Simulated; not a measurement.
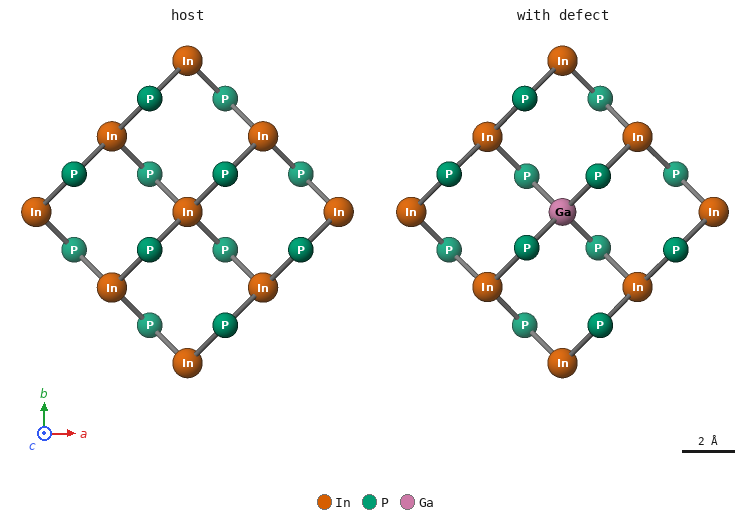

Left: perfect InP. Right: the same region with one point defect, after relaxing the atoms in a supercell of 54 sites. Style: ball-and-stick. Shown: the atoms within 6.0 Å of one point, in a slice 3.4 Å thick across the line of sight, along the c axis.

Level of theory: DFT, PBE, plane-wave PAW, default files, scalar-relativistic, frozen cores. Settings: plane-wave cutoff 420 eV; k-point mesh 3 × 3 × 3; occupations fermi dirac; smearing width 0.01 eV; no spin polarisation. The axes drawn are those of the host's conventional cell.

**What kind of defect was made?**

An indium atom is replaced by gallium.

The charge state of the cell is 0.

**How does the lattice respond?**

In the host the In atom has 4 P at 2.54 Å; the Ga atom ends with 4 P at 2.40 Å. Of the host's atoms, a phosphorus atom moves furthest from its site, by 0.14 Å. Relaxing the atoms from the host's sites lowers the energy by 0.31 eV.

Run time: the run behind this (54 atoms in its input) needed 4.6 min (wall time) on 4 threads of Intel Xeon Platinum 8259CL (Skylake/Cascade Lake), with a peak memory of 6.5 GiB. The machine was shared with other jobs. The program was a development build.
